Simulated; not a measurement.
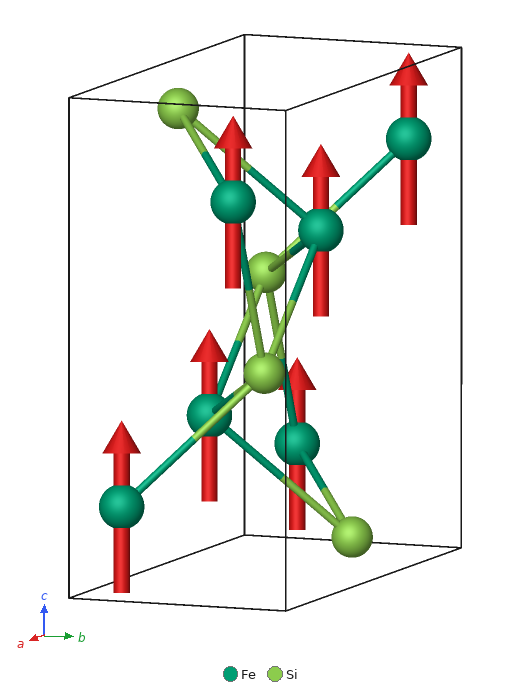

Ball-and-stick drawing of the structure, looking slightly off an axis. One simulation cell is framed, with atoms on its boundary repeated. Arrows are the site magnetic moments above 0.25 μB (those induced on non-metal atoms are left out); longer means larger, and red and blue are up and down (without spin-orbit coupling the axis itself is arbitrary).

This is the state reached for FeSi. All computed values are from the program, DFT PBEsol, scalar-relativistic, plane waves, PAW. Settings: a kinetic-energy cutoff of 420 eV, the zone sampled with 8×14×6 points, Gaussian smearing of 0.1 eV, collinear spins.

**Classify the order and state the moments.**

Ferromagnetic (within this cell). Site moments: 4 Fe +0.4 μB. The net spin moment of the whole cell is 1.3 μB.

Origin of the cell: a measured structure from the Crystallography Open Database, with elements exchanged, so it need not be a known form of the compound. What is shown is the relaxed result from the program, DFT PBEsol, scalar-relativistic, plane waves, PAW.

The PBEsol cell relaxation behind this (8 atoms in its input) needed 4 min on 2 threads of Arm Neoverse V2, with a peak memory of 1.1 GiB. Launch command: `dft run input.yaml --threads 2 --pin off --max-ram 5120MiB --backend cpu --events-out ev --progress --plain --runs-dir out`. The host was shared, so the time is rough. The program was a development build.
